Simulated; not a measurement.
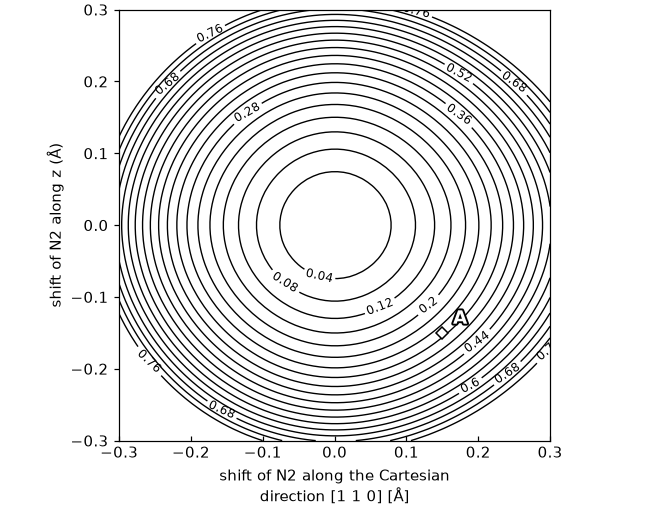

TaN (P-6m2, No. 187; 2 atoms in the cell). 
- Atom N2 is moved over a plane while all other atoms and the cell stay fixed (its periodic images move with it) (x along [1 0 0], y along [1 2 0], z along [0 0 1] of the conventional cell).
- First axis: shift of N2 along the Cartesian direction [1 1 0]. Second axis: shift of N2 along z.
- Grid: 5 × 5 points; 15 points were computed and 10 follow by symmetry.
- Points are written as (first, second).
- All energies are given in eV per cell relative to the lowest grid point.
- The reference cell is the one listed in the database, not relaxed at this level.
- Level of theory: DFT PBEsol, scalar-relativistic, plane waves, PAW. Settings: cutoff 420 eV, k-mesh 18×18×16 in the order of the run's cell vectors, gaussian smearing 0.15 eV, no spin polarisation.

The picture shows contour lines labelled in eV (none above 0.76), the point A. Between grid points the surface is interpolated.

### Is A at rest? If not, where is it pushed?

A, at (0.15 Å, −0.15 Å), is not a stationary point. The computed force is 3 eV/Å in the plane, pointing up and left in the picture (components −1.9 and 2.3 eV/Å).
